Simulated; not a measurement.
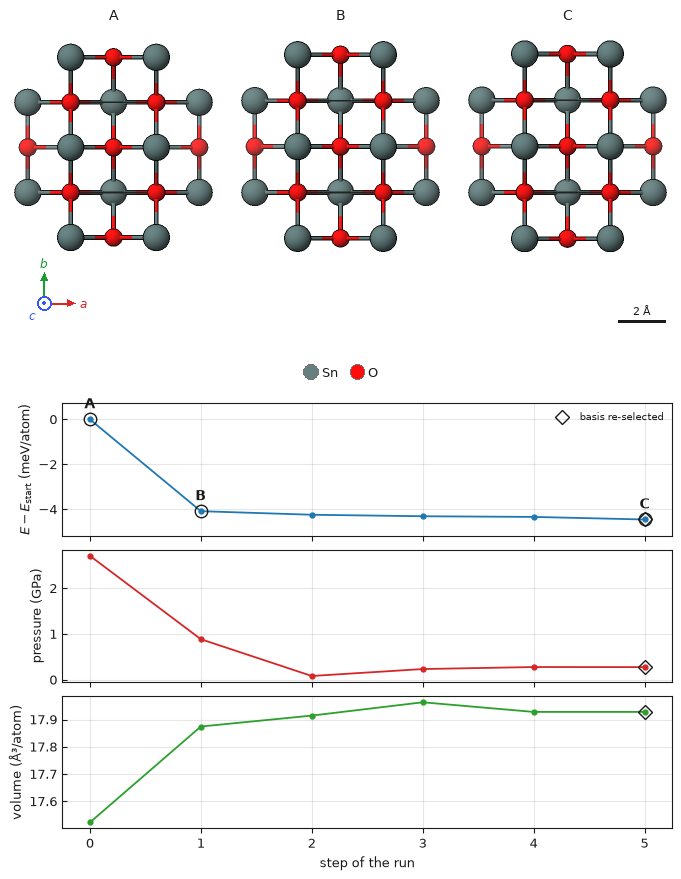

Frames of a relaxation of solid SnO (set up in Pmmn), marked on the history of the run. A ball-and-stick model of the cell of the calculation, seen along the c axis.

Case: uniaxial strain along a of -4.0 %; b, c and atoms relaxed.

All numbers below come from DFT r2SCAN, scalar-relativistic, plane waves, PAW. Settings: plane-wave cutoff 500 eV; k-point mesh 10 × 10 × 8; occupations gaussian; smearing width 0.01 eV; no spin polarisation; cell relaxed at fixed a, angles; force threshold 0.008 eV/Å; at most 40 steps.

Describe the path.

The energy falls by 4.4 meV per atom in 4 accepted moves (5 points after the start). Largest force component: 0.19 eV/Å at the start, 0.0008 eV/Å at the end. The pressure goes from 2.71 to 0.28 GPa. The SCF was repeated once at an unchanged geometry on a basis and grid sized afresh for the cell, which shifted the energy by 0.1 meV per atom at most. The largest moves relative to the cell, 0.034 Å, are those of O atoms. By element the largest moves are O 0.034 Å, Sn 0.005 Å. Cell: a unchanged at 3.656 Å, b 3.846 → 3.941 Å (+2.5 %), c 4.985 → 4.978 Å (−0.1 %). Volume +2.3 %. Among the contacts that change: O–Sn 2.227 → 2.248 Å, O–Sn 2.182 → 2.197 Å. Bond angles that change, for instance: Sn–O–Sn 119.4° → 122.5°, O–Sn–O 119.4° → 122.5°. The space group stays Pmmn (No. 59). The run took 4.8 min on 1 thread of Arm Neoverse V1, on a shared host, peak memory 0.71 GiB. Energy changes below include the shifts from bases selected anew. From step 0 to 1: O atoms move most (0.03 Å), volume +2.0 %, energy −4.1 meV per atom. From step 1 to 5: volume +0.3 %, energy −0.4 meV per atom.

Limits of the set-up: without a dispersion correction the spacing of layers or molecules that only dispersion holds together is unreliable.
